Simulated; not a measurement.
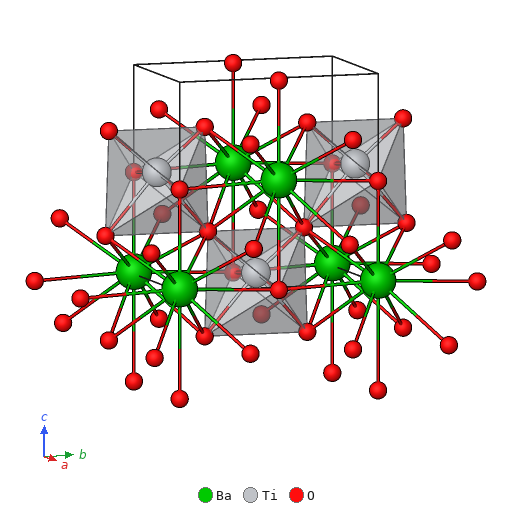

System: BaTiO₃, space group Amm2 (No. 38). The picture shows the conventional cell.

The given structure:
```
CELL_PARAMETERS angstrom
3.97169 0.00000 0.00000
0.00000 2.89101 2.91649
0.00000 -2.89101 2.91649
ATOMIC_POSITIONS crystal
Ba 0.00000 0.01163 0.01163
Ti 0.50000 0.52786 0.52786
O 0.00000 0.48718 0.48718
O 0.50000 0.49323 0.97632
O 0.50000 0.97632 0.49323
```

How it was computed, with an electronic-structure code: optical phonons of an insulator on the approach to the zone centre along x, y and z with the field of polar modes, imaginary frequencies are negative, field response on a mesh refined by the program; plane waves with PAW datasets. Level: PBE, no spin polarisation.

| setting | value |
| --- | --- |
| wave cutoff | 420 eV |
| k mesh | 8×8×8 |
| occupations | fixed |
| pressure | 0 GPa |

Describe the result: the polar optical modes, transverse and longitudinal, for each direction of approach to the zone centre.

Imaginary modes appear, the softest at 51.0i cm⁻¹, so the structure is dynamically unstable. Along x the polar lines lie at 147.8, 153.2, 307.4, 337.8, 433.0, 473.9, 551.5, 648.3 cm⁻¹; along y the polar lines lie at 153.2, 157.4, 337.8, 425.9, 451.1, 551.5, 702.8 cm⁻¹; along z the polar lines lie at 147.8, 157.4, 307.4, 451.1, 457.6, 473.9, 693.9 cm⁻¹ (lines above 2 % of the strongest).

```json
{"at": "x", "frequency (cm⁻¹)": "147.8", "dipole strength ((D/Å)²/amu)": "7.12"}
{"at": "x", "frequency (cm⁻¹)": "153.2", "dipole strength ((D/Å)²/amu)": "4.75"}
{"at": "x", "frequency (cm⁻¹)": "155.0", "dipole strength ((D/Å)²/amu)": "0.011"}
{"at": "x", "frequency (cm⁻¹)": "263.9", "dipole strength ((D/Å)²/amu)": "0.188"}
{"at": "x", "frequency (cm⁻¹)": "286.6", "dipole strength ((D/Å)²/amu)": "0"}
{"at": "x", "frequency (cm⁻¹)": "291.9", "dipole strength ((D/Å)²/amu)": "0.343"}
{"at": "x", "frequency (cm⁻¹)": "307.4", "dipole strength ((D/Å)²/amu)": "42"}
{"at": "x", "frequency (cm⁻¹)": "337.8", "dipole strength ((D/Å)²/amu)": "26.2"}
{"at": "x", "frequency (cm⁻¹)": "433.0", "dipole strength ((D/Å)²/amu)": "2.44"}
{"at": "x", "frequency (cm⁻¹)": "473.9", "dipole strength ((D/Å)²/amu)": "15.2"}
{"at": "x", "frequency (cm⁻¹)": "551.5", "dipole strength ((D/Å)²/amu)": "13.6"}
{"at": "x", "frequency (cm⁻¹)": "648.3", "dipole strength ((D/Å)²/amu)": "73.8"}
{"at": "y", "frequency (cm⁻¹)": "-51.0", "dipole strength ((D/Å)²/amu)": "71.1"}
{"at": "y", "frequency (cm⁻¹)": "153.2", "dipole strength ((D/Å)²/amu)": "4.75"}
{"at": "y", "frequency (cm⁻¹)": "157.4", "dipole strength ((D/Å)²/amu)": "1.92"}
{"at": "y", "frequency (cm⁻¹)": "172.3", "dipole strength ((D/Å)²/amu)": "0.248"}
{"at": "y", "frequency (cm⁻¹)": "264.1", "dipole strength ((D/Å)²/amu)": "0.002"}
{"at": "y", "frequency (cm⁻¹)": "286.6", "dipole strength ((D/Å)²/amu)": "0"}
{"at": "y", "frequency (cm⁻¹)": "291.9", "dipole strength ((D/Å)²/amu)": "0.343"}
{"at": "y", "frequency (cm⁻¹)": "337.8", "dipole strength ((D/Å)²/amu)": "26.2"}
{"at": "y", "frequency (cm⁻¹)": "425.9", "dipole strength ((D/Å)²/amu)": "2.24"}
{"at": "y", "frequency (cm⁻¹)": "451.1", "dipole strength ((D/Å)²/amu)": "3.17"}
{"at": "y", "frequency (cm⁻¹)": "551.5", "dipole strength ((D/Å)²/amu)": "13.6"}
{"at": "y", "frequency (cm⁻¹)": "702.8", "dipole strength ((D/Å)²/amu)": "62.1"}
{"at": "z", "frequency (cm⁻¹)": "-51.0", "dipole strength ((D/Å)²/amu)": "71.1"}
{"at": "z", "frequency (cm⁻¹)": "147.8", "dipole strength ((D/Å)²/amu)": "7.12"}
{"at": "z", "frequency (cm⁻¹)": "157.4", "dipole strength ((D/Å)²/amu)": "1.92"}
{"at": "z", "frequency (cm⁻¹)": "179.8", "dipole strength ((D/Å)²/amu)": "0.392"}
{"at": "z", "frequency (cm⁻¹)": "263.9", "dipole strength ((D/Å)²/amu)": "0.188"}
{"at": "z", "frequency (cm⁻¹)": "286.6", "dipole strength ((D/Å)²/amu)": "0"}
{"at": "z", "frequency (cm⁻¹)": "292.4", "dipole strength ((D/Å)²/amu)": "0.008"}
{"at": "z", "frequency (cm⁻¹)": "307.4", "dipole strength ((D/Å)²/amu)": "42"}
{"at": "z", "frequency (cm⁻¹)": "451.1", "dipole strength ((D/Å)²/amu)": "3.17"}
{"at": "z", "frequency (cm⁻¹)": "457.6", "dipole strength ((D/Å)²/amu)": "5.57"}
{"at": "z", "frequency (cm⁻¹)": "473.9", "dipole strength ((D/Å)²/amu)": "15.2"}
{"at": "z", "frequency (cm⁻¹)": "693.9", "dipole strength ((D/Å)²/amu)": "39"}
```

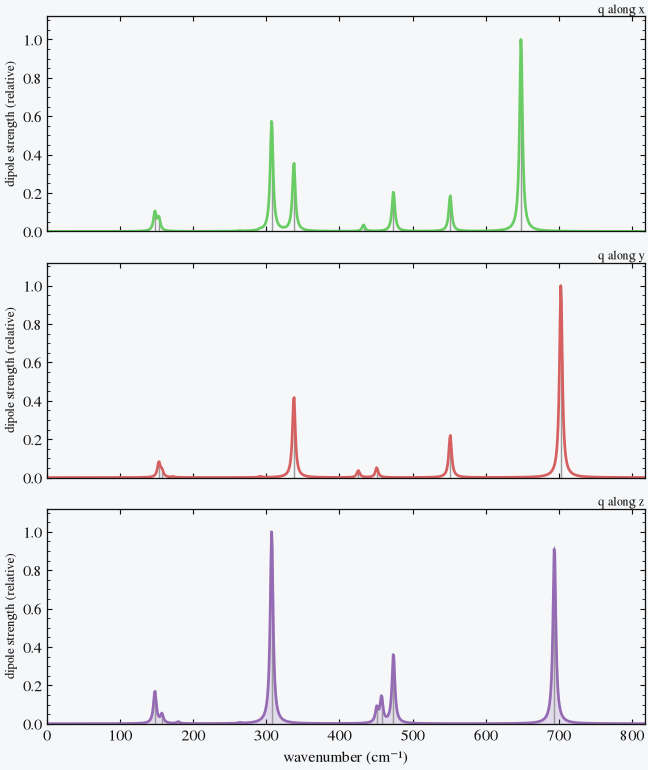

Lines are broadened by Lorentzians of 4.7 cm⁻¹ full width; each panel is scaled to its strongest line. Modes with imaginary frequency are left out of the spectrum.

Time and hardware: the PBE phonon run behind this needed 4.1 min on 4 threads of Arm Neoverse V1, with a peak memory of 2.3 GiB. Command: `dft run input.yaml --threads 4 --pin off --max-ram 12288MiB --backend cpu --events-out ev --progress --plain --runs-dir out`. The host was shared, and the program was a development build.
